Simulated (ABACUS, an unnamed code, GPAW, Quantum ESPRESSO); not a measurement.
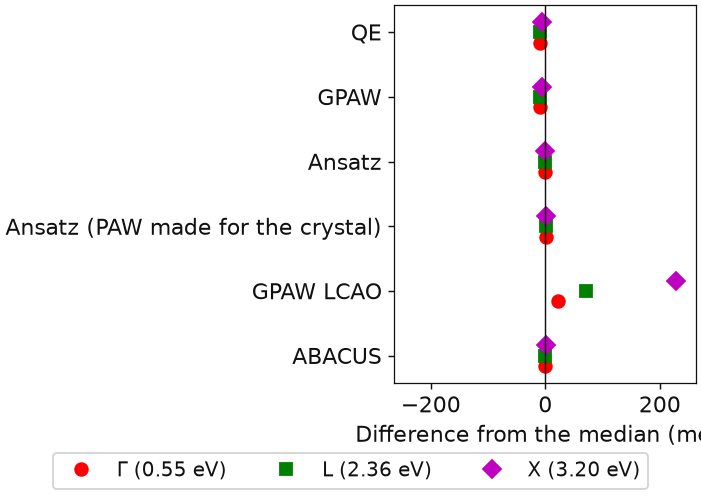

Lowest conduction level at each named k point, counted from the valence-band top at Γ, for zincblende CdSe, space group F-43m, 2 atoms in the primitive cell; cubic a = 6.141 Å. Six runs by four programs used PBE (no spin polarisation, no spin-orbit coupling) on the same cell and 6×6×6 k mesh. The plot shows each result less the median of the plane-wave and all-electron runs, which the legend gives.

**How well do the programs agree?**

The plane-wave and all-electron programs (unnamed code, the unnamed code (PAW made for the crystal), Quantum ESPRESSO, ABACUS and GPAW) agree within 12 meV at these points; their potentials differ as well, also in the shells treated as valence. GPAW LCAO departs by up to +229 meV (at X).

| program | kind | valence electrons | Γ (eV) | L (eV) | X (eV) |
| --- | --- | --- | --- | --- | --- |
| ABACUS | plane waves | 44 | 0.548 | 2.359 | 3.199 |
| GPAW LCAO | local basis | 18 | 0.570 | 2.430 | 3.426 |
| unnamed code (PAW made for the crystal) | all-electron | – | 0.549 | 2.360 | 3.199 |
| unnamed code | plane waves | 36 | 0.548 | 2.359 | 3.197 |
| GPAW | plane waves | 26 | 0.539 | 2.349 | 3.192 |
| Quantum ESPRESSO | plane waves | 26 | 0.539 | 2.349 | 3.192 |

Settings. PseudoDojo NC SR 0.5 PBE stringent, 1646 eV cutoff, Fermi-Dirac smearing of 0.05 eV (ABACUS 3.10.1). GPAW PAW data sets (gpaw-data 1.2.1), lcao:dzp basis, Fermi-Dirac smearing of 0.05 eV (GPAW 26.7.0). PAW data sets made for the crystal, Fermi-Dirac smearing of 0.05 eV (unnamed code). Unnamed-code PAW, 420 eV cutoff, fixed occupations (unnamed code). SG15 ONCV 1.2, 1100 eV cutoff, Fermi-Dirac smearing of 0.05 eV (GPAW 26.7.0). SG15 PBE 1.2, 952 eV cutoff, Fermi-Dirac smearing of 0.05 eV (Quantum ESPRESSO 7.5).

Spin-orbit coupling is left out, which matters for Se. LDA, GGA and most meta-GGA functionals understate gaps. The usual form of CdSe is wurtzite, though both occur. GPAW LCAO: the basis of atomic orbitals isn't converged, which shifts gaps and empty levels.

Wall times with 2 atoms in the input: PBE single point in the unnamed code, 16 s on one thread; PBE elastic-constant run in the unnamed code, 83 s on 2 threads. The times give a sense of scale. The hosts were shared with other jobs. The unnamed code was a development build.
